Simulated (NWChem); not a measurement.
# doublet [CHF3]−: levels of theory compared

We compute a comparison of 3 runs (U-wB97X/def2-SVPD, UB2PLYP/def2-SVPD, UCAM-B3LYP/def2-SVPD) of doublet [CHF3]−. 

The results are computed with NWChem 7.3.0.

**What is known from experiment.**

Trifluoromethane (CHF₃), free molecule: measured properties

The values refer to the CHF₃ molecule in the gas, except for one set of distances and angles taken in the dense fluid. The rotational constant perpendicular to the symmetry axis is 10348.74 MHz, from a compilation of rotational spectroscopy [11]. Reference works give the electric dipole moment as 1.651 D [10], 1.65 D [9] and 5.51 × 10⁻³⁰ C m [8], which are the same value within rounding.

For the geometry, an earlier gas-phase electron diffraction experiment, quoted in a later paper, gave C–F = 1.3284 ± 0.0031 Å, H–C = 1.091 ± 0.014 Å and an F–C–F angle of 108.58 ± 0.44° [6]. A compiled value of that angle is 108.6° [7].

The later paper itself combined neutron and hard X-ray diffraction on the fluid around its critical point, at tens of bar and between about 25 and 60 °C. It found C–F = 1.327 Å and H–C = 1.088 Å, with nonbonded distances of 2.153 Å for F···F and 1.995 Å for H···F [6]. Both bond lengths agree with the electron diffraction results within the uncertainties of the latter. The angles in the fluid, F–C–F = 108.4° and H–C–F = 111.0°, were not refined directly but derived from the maxima of the distance distributions [6]. The H–C–F angle is about half a degree wider than exact threefold symmetry would allow with that F–C–F angle, so the two are better not imposed together on a rigid model.

The compiled first ionisation energy is 13.86 eV [1]. X-ray photoelectron spectroscopy of the free molecule gives core-level binding energies of 299.1 ± 0.2 eV for C 1s, from work of 1970, and 694.1 ± 0.2 eV for F 1s [5]. The mean static polarisability, obtained from the dielectric constant, is 3.97 × 10⁻⁴⁰ C² m² J⁻¹ [8]; it includes the vibrational (atomic) contribution and is therefore larger than a purely electronic polarisability.

Two compiled standard enthalpies of formation of the gas, −697.51 kJ/mol [2] and −695.4 kJ/mol [4], differ by 2.1 kJ/mol. The CF₃ deformation ν₃ is listed at 697 cm⁻¹ [12], an old value but close to the modern one of roughly 700 cm⁻¹.

The remaining values are doubtful. An older compiled heat of formation, −164.5 kcal/mol [3], is some 7 to 9 kJ/mol less negative than the two above. The atomisation enthalpy from the same work, 444.6 kcal/mol [3], is tied to that heat of formation and is therefore likely to be about 2 kcal/mol too small. Zero-point energy, roughly 16 kcal/mol in this molecule, also lowers the atomisation enthalpy relative to a static electronic calculation. The C–F stretching mode ν₂ is listed at 1117 cm⁻¹ [12], an old value well below the modern one of roughly 1140 cm⁻¹, and is a poor reference for a computed frequency.

Sources

[1] a printed reference work, on gas-phase proton affinities and ionisation energies
[2] a printed reference work, on standard thermodynamic data of inorganic and organic substances
[3] a printed reference work, on atomization energies and formation heats of organic molecules
[4] a printed reference work, on standard thermodynamic properties of carbon compounds
[5] a printed reference work, on core-level binding energies of small gas molecules
[6] "The structure of fluid trifluoromethane and methylfluoride" (2000, arXiv:cond-mat/0006157)
[7] a printed reference work, on bond angles and electron pair repulsion in molecules
[8] a printed reference work, on molecular polarisabilities and hyperpolarisabilities of small molecules
[9] a printed reference work, on gas-phase electric dipole moments of small molecules
[10] a printed reference work, on electric dipole moments of small molecules
[11] a printed reference work, on rotational energy levels of symmetric rotor molecules
[12] a printed reference work, on photoelectron spectra of fluoromethanes and halogenated ethane

The runs below aren't set against these values.

## (1) The structure to begin with

[CHF3]−: 5 atoms, total charge -1, spin state doublet. As SMILES of the parent species, `FC(F)F`. The coordinates come from a PBE0-D4/def2-TZVP relaxation. That shape belongs to the parent species and isn't relaxed for this state.

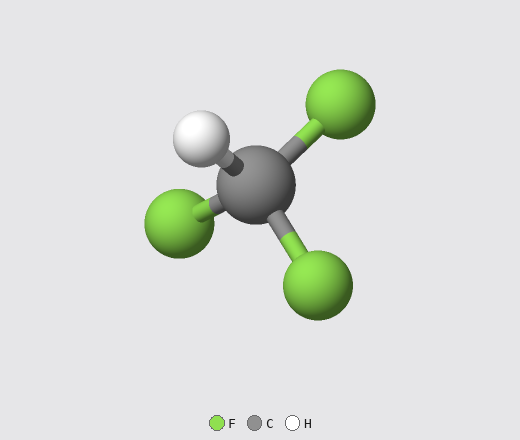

Viewed from a chosen angle; fluorine green, carbon grey, hydrogen white.

## (2) The energy at U-wB97X/def2-SVPD (run 1)

The input, chf3.xyz:

```xyz
5
CHF3 wB97X
F     -0.668650    -0.329700     1.079190
C      0.019500     0.056360     0.006820
F      1.047350    -0.773770    -0.157470
F     -0.772570    -0.035090    -1.059420
H      0.374370     1.082210     0.130870
```

The input, chf3.nw:

```
start chf3
title "CHF3 wB97X"
memory stack 880 mb heap 220 mb global 1100 mb
charge -1
geometry noautosym nocenter noautoz
 load chf3.xyz
end
basis spherical bse
 * library def2-SVPD
end
dft
 xc wb97x
 mult 2
 grid fine
 convergence energy 1e-08
 maxiter 100
 mulliken
 print low
end
task dft energy
```

Run with:

```
$ nwchem chf3.nw > chf3.out
```

Output:

```text
[...]
 d= 0,ls=0.0,diis     1   -337.5462691038 -4.71D+02  4.15D-01  6.93D-01     3.8
[...]
 d= 0,ls=0.0,diis    16   -337.8435811501 -3.28D-11  4.08D-06  4.50D-12    54.5
[...]
         Total DFT energy =     -337.843581150143
      One electron energy =     -740.892111535499
           Coulomb energy =      306.270158803450
    Exchange-Corr. energy =      -37.174572436499
 Nuclear repulsion energy =      133.952944018405
[...]
      Total Density - Mulliken Population Analysis
     ---------------------------------------------
    Atom       Charge   Shell Charges
 -----------   ------   -------------------------------------------------------
    1 F    9     8.82   1.99  1.14  0.76 -0.50  3.35  1.89  0.15  0.01  0.02
    2 C    6     8.29   1.98  0.95  0.23  3.01  1.89  0.01  0.18  0.03
    3 F    9     8.82   1.99  1.14  0.76 -0.50  3.35  1.89  0.15  0.01  0.02
    4 F    9     8.82   1.99  1.14  0.76 -0.50  3.35  1.89  0.15  0.01  0.02
    5 H    1     0.24   0.75 -0.94  0.03  0.40
[...]
      <S2> =      0.7509 (Exact =     0.7500)
[...]
```

Run time: 55 s. Hardware: 1 thread of AMD EPYC 9R45 (Zen 5), shared host; peak memory 0.11 GiB.

## (3) A single-point energy at UB2PLYP/def2-SVPD (run 2)

The input, chf3.nw:

```
start chf3
title "CHF3"
memory stack 880 mb heap 220 mb global 1100 mb
charge -1

geometry units angstroms noautosym nocenter noautoz
 F     -0.668650    -0.329700     1.079190
 C      0.019500     0.056360     0.006820
 F      1.047350    -0.773770    -0.157470
 F     -0.772570    -0.035090    -1.059420
 H      0.374370     1.082210     0.130870
end

basis spherical bse
 * library def2-SVPD
end

dft
 xc hfexch 0.53 becke88 0.47 lyp 0.73 mp2 0.27
 dftmp2 semidirect
 mult 2
 grid fine
 convergence energy 1e-08
 maxiter 100
 mulliken
 noprint "final vectors analysis"
end

mp2
 freeze core 4
end

task dft energy
```

Run with:

```
$ nwchem chf3.nw > chf3.out
```

Output:

```text
[...]
          Wavefunction type:  spin polarized.
          No. of atoms     :     5
          No. of electrons :    35
[...]
          Charge           :    -1
          Spin multiplicity:     2
[...]
          AO basis - number of functions:    97
[...]
              XC Information
              --------------
                     Hartree-Fock (Exact) Exchange  0.530
                    Becke 1988 Exchange Functional  0.470
              Lee-Yang-Parr Correlation Functional  0.730
[...]
 d= 0,ls=0.0,diis     1   -337.1570737748 -4.71D+02  5.56D-01  6.67D-01     1.2
[...]
 d= 0,ls=0.0,diis    13   -337.4421942564 -9.29D-11  6.56D-06  3.18D-12    13.7
[...]
         Total DFT energy =     -337.442194256411
      One electron energy =     -740.943714669725
           Coulomb energy =      306.351447640195
    Exchange-Corr. energy =      -36.802871245286
 Nuclear repulsion energy =      133.952944018405
[...]
      Total Density - Mulliken Population Analysis
     ---------------------------------------------
    Atom       Charge   Shell Charges
 -----------   ------   -------------------------------------------------------
    1 F    9     8.82   1.99  1.14  0.79 -0.60  3.35  1.95  0.16  0.01  0.02
    2 C    6     8.20   1.99  0.93  0.21  3.18  1.85 -0.07  0.18 -0.06
    3 F    9     8.82   1.99  1.14  0.79 -0.60  3.35  1.95  0.16  0.01  0.02
    4 F    9     8.82   1.99  1.14  0.79 -0.60  3.35  1.95  0.16  0.01  0.02
    5 H    1     0.35   0.76 -0.75  0.03  0.31
[...]
      <S2> =      0.7503 (Exact =     0.7500)
[...]
  Basis functions       =     97
[...]
```

Run time: 17 s. Hardware: 1 thread of AMD EPYC 9R45 (Zen 5), shared host; peak memory 0.3 GiB.

## (4) A single-point energy at UCAM-B3LYP/def2-SVPD (run 3)

The input, chf3.nw:

```
start chf3
memory stack 880 mb heap 220 mb global 1100 mb
charge -1

geometry units au noautosym nocenter noautoz
 F  -1.26356537 -0.62304270  2.03937354
 C   0.03684966  0.10650496  0.01288793
 F   1.97920466 -1.46221338 -0.29757517
 F  -1.45994571 -0.06631049 -2.00201365
 H   0.70745677  2.04508051  0.24730846
end

basis spherical bse
 * library def2-SVPD
end

dft
 xc xcamb88 1.00 lyp 0.81 vwn_5 0.19 hfexch 1.00
 cam 0.33 cam_alpha 0.19 cam_beta 0.46
 mult 2
 grid fine
 convergence energy 1e-08
 direct
 iterations 100
 mulliken
end

task dft energy
```

Run with:

```
$ nwchem chf3.nw > chf3.out
```

Output:

```text
[...]
          Wavefunction type:  spin polarized.
          No. of atoms     :     5
          No. of electrons :    35
[...]
          Charge           :    -1
          Spin multiplicity:     2
[...]
          AO basis - number of functions:    97
[...]
              XC Information
              --------------
                     Hartree-Fock (Exact) Exchange  1.000
                   CAM-Becke88 Exchange Functional  1.000
                      VWN V Correlation Functional  0.190 local
              Lee-Yang-Parr Correlation Functional  0.810
[...]
 d= 0,ls=0.0,diis     1   -337.5467726479 -4.71D+02  6.14D-01  7.25D-01     3.4
[...]
 d= 0,ls=0.0,diis    13   -337.8498816849 -1.66D-10  7.51D-06  5.32D-12    44.1
[...]
         Total DFT energy =     -337.849881684923
      One electron energy =     -740.889904147392
           Coulomb energy =      306.258771879433
    Exchange-Corr. energy =      -37.171683822425
 Nuclear repulsion energy =      133.952934405461
[...]
      Total Density - Mulliken Population Analysis
     ---------------------------------------------
    Atom       Charge   Shell Charges
 -----------   ------   -------------------------------------------------------
    1 F    9     8.74   1.99  1.14  0.77 -0.57  3.36  1.87  0.16  0.01  0.02
    2 C    6     8.34   1.98  0.95  0.22  3.12  1.91 -0.00  0.18 -0.01
    3 F    9     8.74   1.99  1.14  0.77 -0.57  3.36  1.87  0.16  0.01  0.02
    4 F    9     8.74   1.99  1.14  0.77 -0.57  3.36  1.87  0.16  0.01  0.02
    5 H    1     0.43   0.75 -0.65  0.03  0.30
[...]
      <S2> =      0.7502 (Exact =     0.7500)
[...]
```

It took 45 s on 1 thread of AMD EPYC 9R45 (Zen 5), shared host; peak memory 0.11 GiB.

## (5) All runs side by side

```csv
run,level,frozen core orbitals,energy (Eh),⟨S²⟩,wall time
1,U-wB97X/def2-SVPD,–,-337.843581,0.751,55 s
2,UB2PLYP/def2-SVPD,4,-337.678821,0.750,17 s
3,UCAM-B3LYP/def2-SVPD,–,-337.849882,0.750,45 s
```

## (6) Results

| quantity | value |
| --- | --- |
| run 3: total energy | -337.84988 Eh |
| run 3: HOMO energy (highest over α and β) | 2.65 eV |
| run 3: LUMO energy (lowest over α and β) | 5.29 eV |
| run 3: ⟨S²⟩ | 0.750 |

What this shows: Totals of different functionals can't be ranked against each other. In run 3 the HOMO lies above zero, so the outermost electron may be held by the basis alone. All runs together took 1.9 min, the longest 55 s.
